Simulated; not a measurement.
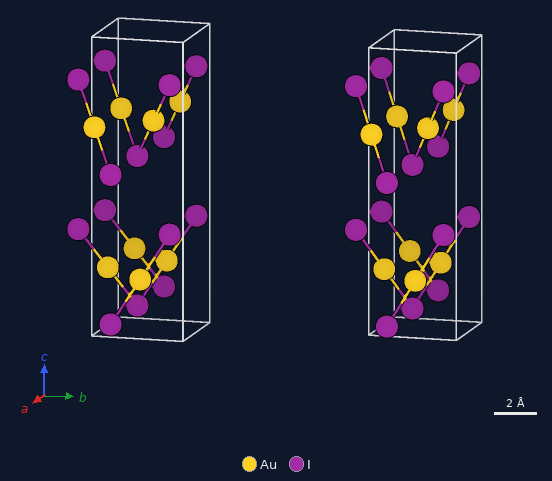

Two geometries of solid AuI (set up in P4_2/ncm), drawn at one scale. One is the start of a relaxation, the other its converged end. A ball-and-stick model of the cell of the calculation, repeated 2 × 1 × 1 with one cell outlined, seen slightly off an axis.

These are results of DFT PBE, scalar-relativistic, plane waves, PAW, not measurements. Settings: plane-wave cutoff 420 eV; k-point mesh 6 × 6 × 2; occupations gaussian; smearing width 0.02 eV; no spin polarisation; cell and atoms relaxed; force threshold 0.01 eV/Å; at most 80 steps.

Q: Which one is relaxed?

A: The left one is the relaxed one. The largest moves relative to the cell, 0.14 Å, are those of I atoms. Au stays in place. The volume changes by +13.4 %, with a = b 4.409 → 4.603 Å (+4.4 %), c 14.201 → 14.775 Å (+4.0 %). Bond angles that change, for instance: Au–I–Au 73.1° → 76.8°. The space group stays P4_2/ncm (No. 138). After 5 accepted moves (6 points after the start) the energy has fallen by 8.2 meV per atom. The largest force component goes from 0.2 to under 0.0001 eV/Å. Pressure: 1.22 GPa at the start and 0.00 GPa at the end. The SCF was repeated once at an unchanged geometry on a basis and grid sized afresh for the cell, which shifted the energy by 0.5 meV per atom at most.

Cost: the PBE cell relaxation behind this (8 atoms in its input) needed 61 s of wall time on one thread of AMD EPYC 9B45 (Zen 5), with a peak memory of 0.8 GiB. The command was `dft run input.yaml --threads 1 --pin off --max-ram 2560MiB --backend cpu --events-out ev --progress --plain --runs-dir out`. The host was shared, and the program was a development build.
